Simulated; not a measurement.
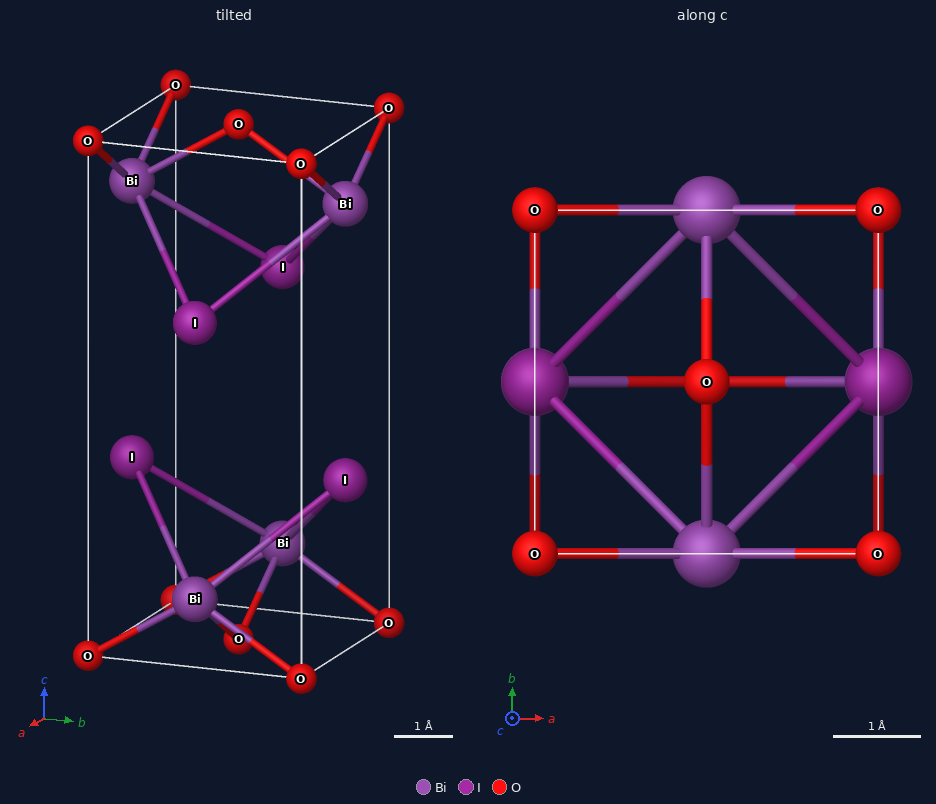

Crystal structure, ball-and-stick style, seen slightly off an axis and along the c axis. The frame is the conventional unit cell; atoms at its boundary are shown with their periodic copies.

BiIO, PbFCl type, space group P4/nmm (No. 129), a = 3.991 Å, b = 3.991 Å, c = 9.233 Å, α = 90.00°, β = 90.00°, γ = 90.00°. Source of the structure: a structure as deposited in the Crystallography Open Database. Earlier steps of the study may have refined or changed the cell and positions. The program was used for an electronic-structure calculation on it.

This one geometry was computed with an electronic-structure code (DFT, plane waves, PAW) at six levels of theory: dielectric-dependent PBE0 (fraction 1/eps_inf of PBE), PBE, r2SCAN, PBE with spin-orbit coupling, Hartree-Fock and PBE0.

### Which level gives the highest pressure at this volume, and what does that say about its equilibrium volume?

Highest: PBE (2.9 GPa), PBE with spin-orbit coupling (3.4 GPa) and Hartree-Fock (3.0 GPa), which points to the largest equilibrium volume. Lowest, with the smallest volume: PBE0 (0.2 GPa). Levels within 0.5 GPa of each other can't be told apart.

### How does the band gap change with the level of theory?

PBE with spin-orbit coupling: a gap of 1.18 eV, indirect; PBE: a gap of 1.57 eV, indirect; r2SCAN: a gap of 1.93 eV, indirect; dielectric-dependent PBE0 (fraction 1/eps_inf of PBE): a gap of 2.29 eV, indirect; PBE0: a gap of 3.00 eV, indirect; Hartree-Fock: a gap of 8.06 eV, indirect.

### Collect the results in a table.

| level | cutoff (eV) | k-mesh of the run's cell | gap (eV) | pressure (GPa) |
| --- | --- | --- | --- | --- |
| dielectric-dependent PBE0 (fraction 1/eps_inf of PBE) | 420 | 4×4×2 | 2.29 | 1.5 |
| PBE | 420 | 6×6×4 | 1.57 | 2.9 |
| r2SCAN | 500 | 6×6×4 | 1.93 | 1.1 |
| PBE with spin-orbit coupling | 420 | 6×6×4 | 1.18 | 3.4 |
| Hartree-Fock | 420 | 4×4×2 | 8.06 | 3.0 |
| PBE0 | 420 | 4×4×2 | 3.00 | 0.2 |

Gaps are taken on the k-mesh or band path of each run.

Time and hardware: 6 timed runs behind this (inputs of 6 atoms) needed 12 s to 3.3 min of wall time each (median 53 s), on 2 threads of AMD EPYC 7R13 (Zen 3), plus one NVIDIA H100 GPU for 4 of the runs. For example: PBE band structure, 12 s on 2 threads; r2SCAN single point, 14 s on 2 threads; PBE0 single point, 84 s on one NVIDIA H100 GPU, with 2 threads. The times give a sense of scale, and aren't a controlled comparison. The hosts were shared with other jobs. The program was a development build.
